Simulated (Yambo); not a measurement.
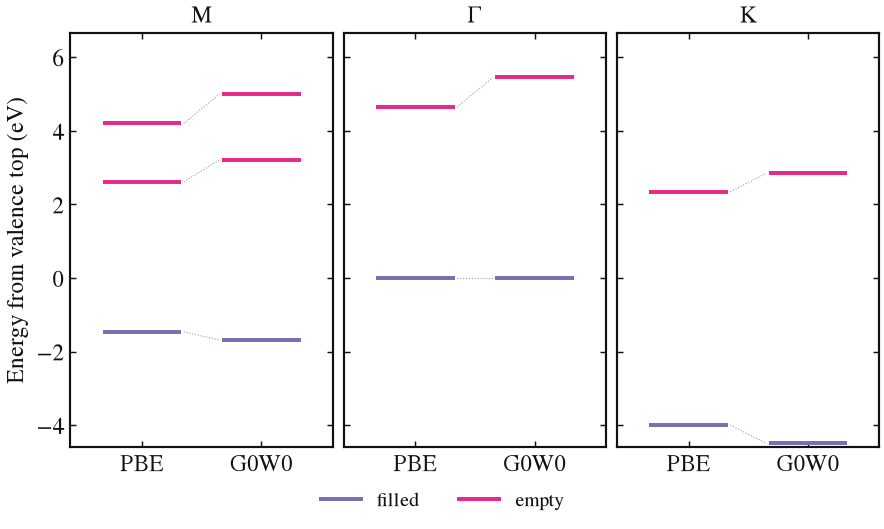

Levels at M, Γ and K in PBE and in G0W0, each set counted from its own valence top. Only the states that were corrected are drawn, so degenerate partners can be missing.

System: wurtzite SiC, space group P6_3mc (No. 186), 4 atoms in the cell; a = 3.076 Å, c = 5.048 Å (hexagonal axes). Starting point: PBE, SG15 PBE 1.2, no spin polarisation, no spin-orbit coupling, 6×6×4 k mesh, 952 eV cutoff, fixed occupations (Yambo 5.3.0). Many-body step: G0W0 with frequency dependence of W plasmon pole, bands in the response 58, bands in the self-energy 58, cutoff of the response matrix 8 Ry and cutoff of exchange and Vxc 70 Ry.

Q: What does G0W0 do to the gap?

A: Over the k points that were corrected, the smallest gap goes from 2.35 eV in PBE (Γ to K) to 2.84 eV in G0W0 (Γ to K), a change of +0.49 eV (+21 %).

Q: Is the correction a rigid shift of the empty levels?

A: Counted from the valence top, the lowest empty level moves by +0.59 eV at M, +0.81 eV at Γ and +0.49 eV at K: a spread of 0.32 eV on a mean of 0.63 eV, so one scissor shift doesn't describe this level. Only two empty levels a point were corrected, so a higher one could drop under them. The top filled level also moves against the valence top, by −0.49 eV at K.

Q: What are the quasiparticle weights at the band edges?

A: The quasiparticle weight (renormalisation factor) lies between 0.79 and 0.83 for the top filled and first empty levels.

| k point | PBE direct gap (eV) | G0W0 direct gap (eV) |
| --- | --- | --- |
| M | 4.08 | 4.90 |
| Γ | 4.65 | 5.46 |
| K | 6.35 | 7.34 |

The screening block or the number of bands is too small for a converged GW gap. The k mesh is thin for GW. Bands, cutoffs and mesh are finite, so these values aren't at the basis limit.

The Yambo run behind this (4 atoms in its input) took 4.6 min of wall time on one thread of Arm Neoverse V2. The host was shared with other jobs. The ground-state run before it isn't counted.
